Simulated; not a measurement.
Start from this file.

```xyz
8
Lattice="6.4100 0.0000 0.0000 0.0000 6.4100 0.0000 0.0000 0.0000 6.4100" Properties=species:S:1:pos:R:3 pbc="T T T"
Cd    0.0000    0.0000    0.0000
Te    1.6025    1.6025    1.6025
Cd    0.0000    3.2050    3.2050
Te    1.6025    4.8075    4.8075
Cd    3.2050    0.0000    3.2050
Te    4.8075    1.6025    4.8075
Cd    3.2050    3.2050    0.0000
Te    4.8075    4.8075    1.6025
```

**What does this file describe?**

The stoichiometry is CdTe. The symmetry is that of F-43m (No. 216), on a face-centred cubic lattice. In terms of structure types, this is zinc blende (sphalerite type). The cell comprises 4 formula units: 4 Cd, 4 Te. Each Cd atom is coordinated by four Te in a tetrahedral arrangement at 2.78 Å. Te bonds to four Cd in a tetrahedral arrangement at 2.78 Å. The bonds build a three-dimensional framework.

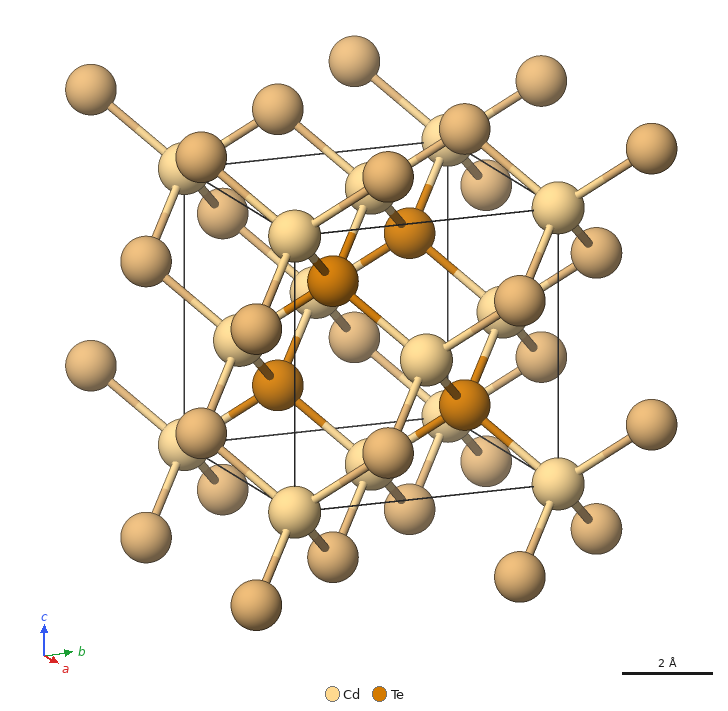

Shown here is a ball-and-stick view of the crystal, taken slightly off an axis. Lines trace the edges of the conventional unit cell. Atoms just outside the outline that bond to atoms inside are added, in fainter colours.

Its origin is a structure as deposited in the Crystallography Open Database. Earlier steps of the study, as a rule a relaxation of our own, may have changed the cell and positions, so they can lie some per cent off the listed ones. The program was used for an electronic-structure calculation on it.

A run of the PBEsol single point behind this (2 atoms in its input) took 1.1 s of wall time on 2 threads of Arm Neoverse V2, with a peak memory of 0.32 GiB. Command: `dft run input.yaml --threads 2 --pin off --max-ram 5120MiB --backend cpu --events-out ev --progress --plain --runs-dir out`. The host was shared, so the time is rough. The program was a development build.
